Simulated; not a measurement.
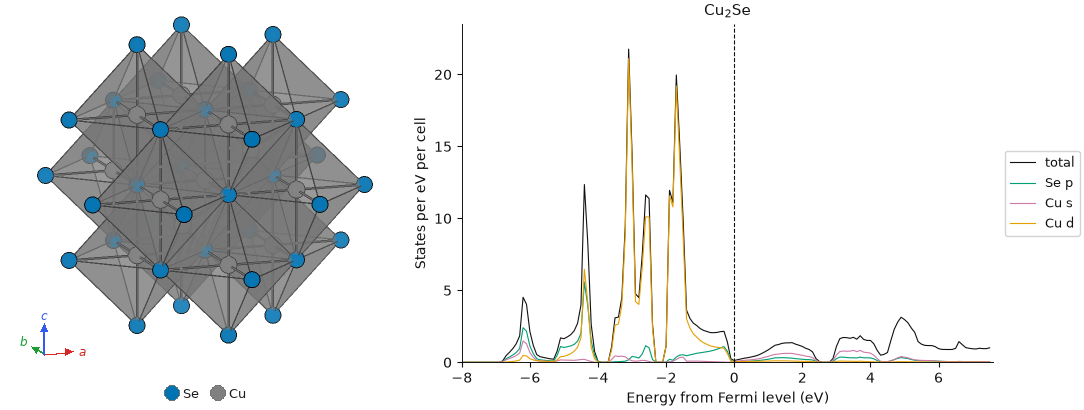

Density of states, beside the structure. Energies are counted from the Fermi level. The partial curves are projected on Löwdin-orthogonalised atomic shells; they sum to less than the total at higher energies, where shells that weren't projected contribute.

Structure: Cu2Se, space group F-43m (No. 216), 3 atoms in the primitive cell; cubic a = 5.840 Å.

Level of theory: LDA, PseudoDojo stringent (LDA files), no spin polarisation, no spin-orbit coupling, 8×8×8 k mesh in the self-consistent step, 1524 eV cutoff, Fermi-Dirac smearing of 0.05 eV.

Metal or insulator, and how many states lie at the Fermi level?

It is a metal. The density of states is about 0.18 per eV and cell at the Fermi level (mean within 0.1 eV) and changes fast nearby: within 0.3 eV it runs from 0.12 to 2.2 per eV and cell.

Where is the centre of the Cu d band?

Over the range shown, the centre of the Cu d weight lies 2.4 eV below the Fermi level, and the shell is essentially full.

The density of states comes from the program's own step for it, whose mesh and broadening can differ from those of the self-consistent step. Spin-orbit coupling is left out, which matters for Se. The bands overlap only a little at an even electron count, and semilocal functionals can close small gaps, so the real material need not be a metal. The cell is at −10 GPa in this functional.

The run behind this (3 atoms in its input) took 45 s (wall time) on 2 threads of Arm Neoverse V2, with a peak memory of 0.7 GiB. The command was `dft run input.yaml --threads 2 --pin off --max-ram 5120MiB --backend cpu --events-out ev --progress --plain --runs-dir out`. The host was shared with other jobs. The program was a development build.
